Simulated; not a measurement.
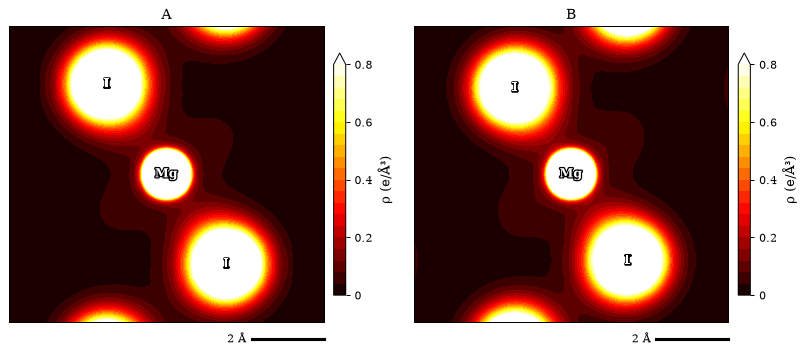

MgI2. The valence electron density of two cells that differ in size, on the (110) plane of each (indices in the axes of the calculation cell), at one length scale and on one colour scale; one has 38.0 and the other 43.1 Å³ an atom.

Computed with DFT PBE, scalar-relativistic, plane waves, PAW.

> Which is the denser cell? Describe the effect of the change.

Panel B is the smaller cell, by 12 % in volume. From the larger cell to the smaller, Mg–I goes from 2.99 to 2.85 Å, and the density at its midpoint from 0.23 to 0.29 e/Å³; the pressure goes from −0.9 to 2.8 GPa; the Kohn–Sham gap goes from 3.6 eV to 3.8 eV.

Cost: two timed runs behind this (PBE single point; inputs of 3 atoms) needed 2.3 s of wall time each, on one thread of AMD EPYC 9R45 (Zen 5). The hosts were shared, so the times are rough. The program was a development build.
